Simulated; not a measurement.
# Na2H2Pd (I4/mmm): equation of state

Aim: energy against volume of Na2H2Pd in PBE, for its equilibrium volume and stiffness.

Everything below comes from runs of the program. Logs are shortened: lines on timing, memory, paths and dates and some standing lists are left out, and cuts for length are marked.

## 1. The structure

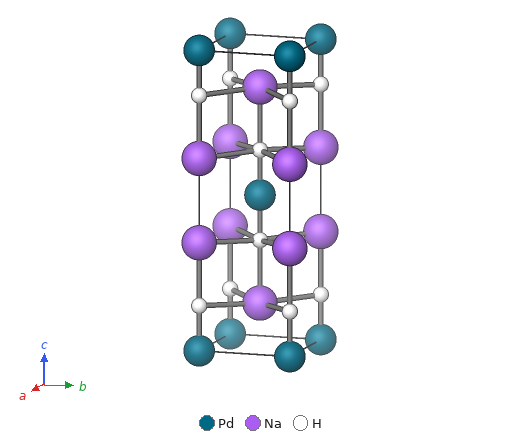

The structure, seen slightly off an axis (palladium blue, sodium purple, hydrogen white).

The cell comes from a database or a generator and needn't be the stable form of this composition.

## 2. Single point, PBE, 13.15 Å³/atom (volume scaled by 0.94)

input.yaml

```yaml
crystal:
  lattice:
    - [-1.7269028118, 1.7269028118, 5.5119808559]
    - [1.7269028118, -1.7269028118, 5.5119808559]
    - [1.7269028118, 1.7269028118, -5.5119808559]
  atoms:
    - { symbol: Pd, position: [0.0, 0.0, 0.0] }
    - { symbol: Na, position: [0.35965085, 0.35965085, 0.0] }
    - { symbol: Na, position: [0.64034915, 0.64034915, 0.0] }
    - { symbol: H, position: [0.14985651, 0.14985651, 0.0] }
    - { symbol: H, position: [0.85014349, 0.85014349, 0.0] }
hamiltonian:
  xc: pbe
  pseudopotentials: { kind: paw }
kpoints:
  mp_grid: { grid: [11, 11, 11] }
scf:
  occupations: { method: fermi_dirac, width: 0.05 }
output:
  forces: true
  stress: true
  eigenvalues: true
```

Potentials or basis: built-in PAW.

Command:

```console
$ dft run input.yaml --threads 2 --pin off --max-ram 5120MiB --backend cpu --events-out ev --progress --plain --runs-dir out
```

The log of the run:

```text
Warning: RAYON_NUM_THREADS=2 ignored (pool sized by the plan → 2); use --threads N
basis.fft_grid_basis auto: the FFT boxes are laid along the combinations [[1, 0, 1], [0, 1, 1], [0, 0, 1]] of the cell's own vectors, 3.454, 3.454 and 6.029 Å long. The dense box has 24×24×45 points. Along the cell's own vectors, as sized, it would have 45×45×45, 3.52 times as many. Of the 16 symmetry operations that the crystal satisfies within crystal.symmetry.tolerance (time reversal apart; of a slab, those that keep its plane) the dense box along the cell's own vectors carries 16, and the one as laid loses 12 of those. basis.fft_grid_basis: typed keeps the cell's own vectors: state it where this run's energies or levels are differenced outside the engine with another run's, or held beside a run that keeps those vectors.
Engine: dft, aarch64-unknown-linux-gnu
Pseudopotentials: kind: paw
Pseudopotential: Pd, paw, valence charge 18, recommended cutoff 420 eV (normal), Pd.paw
Pseudopotential: Na, paw, valence charge 9, recommended cutoff 420 eV (normal), Na.paw
Pseudopotential: H, paw, valence charge 1, recommended cutoff 420 eV (normal), H.paw
Functional definition: PBE
  parameter kappa = 0.804
  parameter beta = 0.06672455060314922
  exchange = pbe_x(kappa = kappa, mu = beta*pi^2/3)
  correlation = pbe_c(beta = beta)
Crystal: 5 atoms, lattice volume = 65.751 Å³
Basis set: ecut = 420 eV, 1259 PW (Γ), FFT grids on a1+a3, a2+a3, a3, exchange–correlation on 48×48×90 points (8 copies of the dense FFT grid, shifted against one another)
Bands: 24, of which v1, the nominal top of the filled ones, is band 19 counted from 1 (18 counted from 0)
Symmetry: 16 space group operations
Space group: I4/mmm (ITA 139), of the structure as read, at distance tolerance 4.0e-5 Å
k-points: 126 of 1331
Non-local potential: Pd, projectors of the file, l = 0: 2, l = 1: 2, l = 2: 2, l = 3: 1
Non-local potential: Na, projectors of the file, l = 0: 3, l = 1: 2, l = 2: 1
Non-local potential: H, projectors of the file, l = 0: 2, l = 1: 1
PAW form: soft (Blöchl's): semilocal exchange-correlation on the pseudo side does not see the compensation charge
PAW one-centre angular grid: Pd, 590 points (default); XC on 64 Gauss nodes
PAW one-centre angular grid: Na, 110 points (default); XC on 64 Gauss nodes
PAW one-centre angular grid: H, 110 points (default); XC on 64 Gauss nodes
Initial density: superposition of atomic densities (neutral atoms: chi_scale 0, normalization atom), corrected by the library's trained network
Initial wavefunctions: pseudopotential atomic-orbital guess
Functional: x = pbe(κ = 0.804, μ = 0.2195149727645171), c = pbe(β = 0.06672455060314922)
SCF iter   1: F=—  HF=-9978.667320 eV  |F-HF|=—  |Δ(HF+E_count)|=         —  Δρ=3.86e-3  dr2=1.54e-2  ethr=1.77e-3  ⟨swp⟩=5.9  Hψ=12766  notcnv=0
preconditioner: auto → Kerker (q_TF=auto, 2.490 Å⁻¹)  [metal: Δε(μ)=0.032 eV  Ē_g=8.128 eV  σ=0.050 eV  W_gap=0.16  n_scr=12 (ndim 8)  ℏωp=17.1 eV  f_vac=0.042  D(μ)=0.46/eV (n_scr^D=0)]
SCF iter   2: F=—  HF=-9978.665884 eV  |F-HF|=—  |Δ(HF+E_count)|=   1.44e-3  Δρ=1.66e-3  dr2=2.80e-3  ethr=4.06e-5  ⟨swp⟩=1.8  Hψ=4440  notcnv=0  defer=1
SCF iter   3: F=—  HF=-9978.665826 eV  |F-HF|=—  |Δ(HF+E_count)|=   5.76e-5  Δρ=9.44e-4  dr2=1.62e-3  ethr=7.37e-6  ⟨swp⟩=1.0  Hψ=2938  notcnv=0  defer=1
SCF iter   4: F=—  HF=-9978.665675 eV  |F-HF|=—  |Δ(HF+E_count)|=   1.51e-4  Δρ=2.97e-4  dr2=2.14e-4  ethr=4.27e-6  ⟨swp⟩=2.0  Hψ=3467  notcnv=0  defer=1
SCF iter   5: F=—  HF=-9978.665645 eV  |F-HF|=—  |Δ(HF+E_count)|=   3.05e-5  Δρ=1.17e-4  dr2=1.89e-5  ethr=5.63e-7  ⟨swp⟩=2.4  Hψ=4074  notcnv=0  defer=1
SCF iter   6: F=—  HF=-9978.665635 eV  |F-HF|=—  |Δ(HF+E_count)|=   9.91e-6  Δρ=5.28e-5  dr2=2.10e-6  ethr=4.97e-8  ⟨swp⟩=2.1  Hψ=4367  notcnv=0  defer=1
SCF iter   7: F=—  HF=-9978.665635 eV  |F-HF|=—  |Δ(HF+E_count)|=   4.01e-7  Δρ=1.89e-5  dr2=2.37e-7  ethr=5.52e-9  ⟨swp⟩=2.0  Hψ=4715  notcnv=0  defer=1
SCF iter   8: F=-9978.665635 eV  HF=-9978.665635 eV  |F-HF|=1.06e-8  |Δ(HF+E_count)|=   1.05e-7  Δρ=4.39e-6  dr2=1.43e-8  ethr=2.63e-10  ⟨swp⟩=6.6  Hψ=11358  notcnv=0
SCF 1 converged in 8 iterations: F = -9978.665635 eV  dr2 = 1.43e-8
SCF converged after 8 iterations
Free energy (F): -9978.665635 eV
Harris-Foulkes:  -9978.665635 eV  (|F-HF|=1.06e-8)
Internal energy: -9978.662160 eV  (E = F + TS)
E sigma→0 (E₀):  -9978.663897 eV
Entropy (-TS):   -0.003475 eV (-0.695 meV/atom)
Fermi energy:    7.259990 eV
--- Per-component energies (eV) ---
  E_band       = -731.974195
  E_kinetic    = 787.864541
  E_local      = -5418.584858  (includes V_loc(G=0)·N_el)
  E_nonlocal   = 450.536687
  E_hartree    = 2098.728697
  E_xc         = -266.621402
  E_vxc        = -337.607003  (∫ρ·V_xc dr)
  E_paw        = -4278.271972  (= ΣΔE_a)
  E_vpaw       = -411.638485  (= ΣTr[D̂ρ^β])
  E_aug_tail   = -0.002202  (compensation charges beyond the density's cutoff)
  E_ewald      = -3352.311652
  E_smearing   = -0.003475  (= −TS)
  E_closure    = -0.000000  (closes the sum)
  Σ components = -9978.665635   (vs F -9978.665635, Δ=0.00e0)
--- Forces (eV/Å), atoms counted from 1 ---
  atom   1  Pd    -0.00000000     0.00000000     0.00000000
  atom   2  Na     0.00000000    -0.00000000    -0.15745585
  atom   3  Na    -0.00000000    -0.00000000     0.15745585
  atom   4  H      0.00000000    -0.00000000     0.37283533
  atom   5  H      0.00000000     0.00000000    -0.37283533
  max |Σ_I F_I| component: 1.67e-16 eV/Å
--- Stress (GPa, compression-positive) ---
        3.954893       0.000000       0.000000
        0.000000       3.954893      -0.000000
        0.000000      -0.000000       6.524506
  P = ⅓ Tr σ = 4.8114 GPa (48.114 kbar)
--- Band table (eV; the first three rows and the last of 126) ---
  k-point 0: bands = ["-76.8268", "-44.8354", "-44.8277", "-42.8641", "-42.4413", "-42.4413", "-16.8388", "-16.7373", "-16.7373", "-16.7345", "-16.7264", "-16.7264", "-0.0535", "3.4432", "3.5548", "4.3808", "4.9691", "4.9691", "5.5263", "8.3186", "14.4214", "15.4481", "15.4481", "15.5927"]
  k-point 1: bands = ["-76.8267", "-44.8350", "-44.8275", "-42.8641", "-42.4424", "-42.4423", "-16.8364", "-16.7446", "-16.7409", "-16.7322", "-16.7300", "-16.7292", "0.0712", "3.5892", "3.6132", "4.4601", "4.9200", "4.9436", "5.4546", "8.4497", "13.9351", "13.9557", "14.4101", "14.4495"]
  k-point 2: bands = ["-76.8264", "-44.8338", "-44.8269", "-42.8639", "-42.4453", "-42.4450", "-16.8302", "-16.7533", "-16.7506", "-16.7466", "-16.7370", "-16.7284", "0.3979", "3.7658", "4.0172", "4.6956", "4.7906", "4.8628", "5.2636", "8.8671", "12.4959", "12.9133", "13.1391", "13.3980"]
  k-point 125: bands = ["-76.8267", "-44.8318", "-44.8310", "-42.8641", "-42.4424", "-42.4412", "-16.7991", "-16.7759", "-16.7457", "-16.7420", "-16.7243", "-16.7209", "0.8673", "1.7603", "3.5562", "4.4150", "4.9379", "4.9806", "5.4915", "11.6321", "12.5239", "13.8526", "14.7720", "15.5228"]
```

Run time: 4.7 s. Hardware: 2 threads of Arm Neoverse V2, shared host; peak memory 0.42 GiB.

What came out:

```
Free energy            : -9978.6656 eV
Pressure               : 4.8 GPa
Largest force          : 0.373 eV/Å
Band gap on the k mesh : none (metal or under the smearing width)
```

## 3. Single point, PBE, 13.43 Å³/atom (volume scaled by 0.96)

input.yaml, as its differences from that of step 2:

```diff
@@ -2,5 +2,5 @@
   lattice:
-    - [-1.7269028118, 1.7269028118, 5.5119808559]
-    - [1.7269028118, -1.7269028118, 5.5119808559]
-    - [1.7269028118, 1.7269028118, -5.5119808559]
+    - [-1.7390644999, 1.7390644999, 5.5507989015]
+    - [1.7390644999, -1.7390644999, 5.5507989015]
+    - [1.7390644999, 1.7390644999, -5.5507989015]
   atoms:
```

Potentials or basis: built-in PAW.

Command:

```console
$ dft run input.yaml --threads 2 --pin off --max-ram 5120MiB --backend cpu --events-out ev --progress --plain --runs-dir out
```

Wall time 4.8 s (2 threads of Arm Neoverse V2, shared host); peak memory 0.42 GiB.

The run converged. Its results:

```yaml
Free_energy: -9978.7023 eV
Pressure: 3.6 GPa
Largest_force: 0.254 eV/Å
Band_gap_on_the_k_mesh: none (metal or under the smearing width)
```

## 4. Single point, PBE, 13.71 Å³/atom (volume scaled by 0.98)

input.yaml, as its differences from that of step 3:

```diff
@@ -2,5 +2,5 @@
   lattice:
-    - [-1.7390644999, 1.7390644999, 5.5507989015]
-    - [1.7390644999, -1.7390644999, 5.5507989015]
-    - [1.7390644999, 1.7390644999, -5.5507989015]
+    - [-1.7510584272, 1.7510584272, 5.5890814829]
+    - [1.7510584272, -1.7510584272, 5.5890814829]
+    - [1.7510584272, 1.7510584272, -5.5890814829]
   atoms:
@@ -22 +22,5 @@
   eigenvalues: true
+  write_density: true
+  write_potential: true
+  elf: true
+  volumetric_format: npy
```

Command:

```console
$ dft run input.yaml --threads 2 --pin off --max-ram 5120MiB --backend cpu --events-out ev --progress --plain --runs-dir out
```

Wall time 7.6 s (2 threads of Arm Neoverse V2, shared host); peak memory 0.44 GiB.

It converged, with:

- Free energy: -9978.7290 eV
- Pressure: 2.5 GPa
- Largest force: 0.144 eV/Å
- Band gap on the k mesh: none (metal or under the smearing width)

## 5. Single point, PBE, 13.99 Å³/atom

input.yaml, as its differences from that of step 4:

```diff
@@ -2,5 +2,5 @@
   lattice:
-    - [-1.7510584272, 1.7510584272, 5.5890814829]
-    - [1.7510584272, -1.7510584272, 5.5890814829]
-    - [1.7510584272, 1.7510584272, -5.5890814829]
+    - [-1.762890262, 1.762890262, 5.6268466926]
+    - [1.762890262, -1.762890262, 5.6268466926]
+    - [1.762890262, 1.762890262, -5.6268466926]
   atoms:
@@ -22,5 +22 @@
   eigenvalues: true
-  write_density: true
-  write_potential: true
-  elf: true
-  volumetric_format: npy
```

Command:

```console
$ dft run input.yaml --threads 2 --pin off --max-ram 5120MiB --backend cpu --events-out ev --progress --plain --runs-dir out
```

Run time: 4.8 s. Hardware: 2 threads of Arm Neoverse V2, shared host; peak memory 0.42 GiB.

The run converged. Its results:

```yaml
Free_energy: -9978.7466 eV
Pressure: 1.5 GPa
Largest_force: 0.050 eV/Å
Band_gap_on_the_k_mesh: none (metal or under the smearing width)
```

## 6. Single point, PBE, 14.27 Å³/atom (volume scaled by 1.02)

input.yaml, as its differences from that of step 5:

```diff
@@ -2,5 +2,5 @@
   lattice:
-    - [-1.762890262, 1.762890262, 5.6268466926]
-    - [1.762890262, -1.762890262, 5.6268466926]
-    - [1.762890262, 1.762890262, -5.6268466926]
+    - [-1.7745653722, 1.7745653722, 5.664111664]
+    - [1.7745653722, -1.7745653722, 5.664111664]
+    - [1.7745653722, 1.7745653722, -5.664111664]
   atoms:
```

Potentials or basis: built-in PAW.

Command:

```console
$ dft run input.yaml --threads 2 --pin off --max-ram 5120MiB --backend cpu --events-out ev --progress --plain --runs-dir out
```

The log of the run:

```text
Warning: RAYON_NUM_THREADS=2 ignored (pool sized by the plan → 2); use --threads N
basis.fft_grid_basis auto: the FFT boxes are laid along the combinations [[1, 0, 1], [0, 1, 1], [0, 0, 1]] of the cell's own vectors, 3.549, 3.549 and 6.195 Å long. The dense box has 24×24×45 points. Along the cell's own vectors, as sized, it would have 45×45×45, 3.52 times as many. Of the 16 symmetry operations that the crystal satisfies within crystal.symmetry.tolerance (time reversal apart; of a slab, those that keep its plane) the dense box along the cell's own vectors carries 16, and the one as laid loses 12 of those. basis.fft_grid_basis: typed keeps the cell's own vectors: state it where this run's energies or levels are differenced outside the engine with another run's, or held beside a run that keeps those vectors.
Engine: dft, aarch64-unknown-linux-gnu
Pseudopotentials: kind: paw
Pseudopotential: Pd, paw, valence charge 18, recommended cutoff 420 eV (normal), Pd.paw
[... 63 lines left out ...]
--- Stress (GPa, compression-positive) ---
        0.888165       0.000000       0.000000
        0.000000       0.888165      -0.000000
        0.000000      -0.000000       0.206237
  P = ⅓ Tr σ = 0.6609 GPa (6.609 kbar)
--- Band table (eV; the first three rows and the last of 126) ---
  k-point 0: bands = ["-77.4918", "-45.7373", "-45.7318", "-43.5036", "-43.1147", "-43.1147", "-17.7228", "-17.6435", "-17.6399", "-17.6399", "-17.6317", "-17.6317", "-0.4821", "2.8674", "2.9067", "3.8139", "4.3010", "4.3010", "4.8038", "7.4001", "13.1462", "14.2104", "14.2104", "14.3314"]
  k-point 1: bands = ["-77.4917", "-45.7370", "-45.7317", "-43.5035", "-43.1155", "-43.1154", "-17.7210", "-17.6483", "-17.6426", "-17.6372", "-17.6360", "-17.6339", "-0.3641", "2.9250", "3.0393", "3.8835", "4.2582", "4.2758", "4.7412", "7.5280", "12.6506", "12.7093", "13.2603", "13.3401"]
  k-point 2: bands = ["-77.4916", "-45.7362", "-45.7313", "-43.5033", "-43.1175", "-43.1173", "-17.7163", "-17.6547", "-17.6498", "-17.6466", "-17.6397", "-17.6363", "-0.0530", "3.0746", "3.4278", "4.0900", "4.1448", "4.1973", "4.5733", "7.9338", "11.2840", "11.7997", "12.0955", "12.1747"]
  k-point 125: bands = ["-77.4918", "-45.7346", "-45.7343", "-43.5035", "-43.1155", "-43.1147", "-17.6926", "-17.6746", "-17.6464", "-17.6437", "-17.6301", "-17.6275", "0.3890", "1.1941", "3.0021", "3.8439", "4.2737", "4.3120", "4.7735", "10.4618", "11.3666", "12.7022", "13.5679", "14.2349"]
```

Run time: 4.9 s. Hardware: 2 threads of Arm Neoverse V2, shared host; peak memory 0.43 GiB.

What came out:

```
Free energy            : -9978.7562 eV
Pressure               : 0.7 GPa
Largest force          : 0.054 eV/Å
Band gap on the k mesh : none (metal or under the smearing width)
```

## 7. Single point, PBE, 14.55 Å³/atom (volume scaled by 1.04)

input.yaml, as its differences from that of step 6:

```diff
@@ -2,5 +2,5 @@
   lattice:
-    - [-1.7745653722, 1.7745653722, 5.664111664]
-    - [1.7745653722, -1.7745653722, 5.664111664]
-    - [1.7745653722, 1.7745653722, -5.664111664]
+    - [-1.7860888468, 1.7860888468, 5.7008926405]
+    - [1.7860888468, -1.7860888468, 5.7008926405]
+    - [1.7860888468, 1.7860888468, -5.7008926405]
   atoms:
```

Command:

```console
$ dft run input.yaml --threads 2 --pin off --max-ram 5120MiB --backend cpu --events-out ev --progress --plain --runs-dir out
```

Run time: 4.5 s. Hardware: 2 threads of Arm Neoverse V2, shared host; peak memory 0.43 GiB.

The run converged. Its results:

```yaml
Free_energy: -9978.7584 eV
Pressure: -0.1 GPa
Largest_force: 0.142 eV/Å
Band_gap_on_the_k_mesh: none (metal or under the smearing width)
```

## 8. Single point, PBE, 14.83 Å³/atom (volume scaled by 1.06)

input.yaml, as its differences from that of step 7:

```diff
@@ -2,5 +2,5 @@
   lattice:
-    - [-1.7860888468, 1.7860888468, 5.7008926405]
-    - [1.7860888468, -1.7860888468, 5.7008926405]
-    - [1.7860888468, 1.7860888468, -5.7008926405]
+    - [-1.7974655157, 1.7974655157, 5.7372050376]
+    - [1.7974655157, -1.7974655157, 5.7372050376]
+    - [1.7974655157, 1.7974655157, -5.7372050376]
   atoms:
@@ -22 +22,5 @@
   eigenvalues: true
+  write_density: true
+  write_potential: true
+  elf: true
+  volumetric_format: npy
```

Command:

```console
$ dft run input.yaml --threads 2 --pin off --max-ram 5120MiB --backend cpu --events-out ev --progress --plain --runs-dir out
```

It took 7.5 s on 2 threads of Arm Neoverse V2, shared host; peak memory 0.45 GiB.

The run converged. Its results:

- Free energy: -9978.7540 eV
- Pressure: -0.9 GPa
- Largest force: 0.225 eV/Å
- Band gap on the k mesh: none (metal or under the smearing width)

## 9. Equation of state, PBE

Potentials or basis: built-in PAW.

This step only gathers the single runs of the series.

Results:

```yaml
Equilibrium_volume: 14.50 Å³/atom
Bulk_modulus_at_fixed_shape_and_positions: 40 GPa
Pressure_derivative_of_the_bulk_modulus: 4.3
```

Energy against volume, from the lowest point:
| volume (Å³/atom) | energy (meV/atom) |
| --- | --- |
| 13.150 | 18.56 |
| 13.430 | 11.23 |
| 13.710 | 5.89 |
| 13.990 | 2.36 |
| 14.269 | 0.45 |
| 14.549 | 0.00 |
| 14.829 | 0.88 |

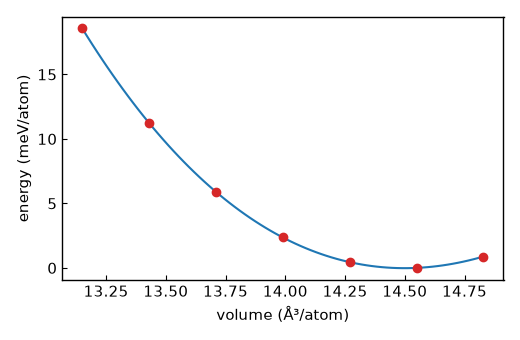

Energy against volume with the fitted curve.

Caveat: the cell was scaled at fixed shape and fractional positions, which overstates the stiffness of a crystal with free parameters, most of all of layers and chains.
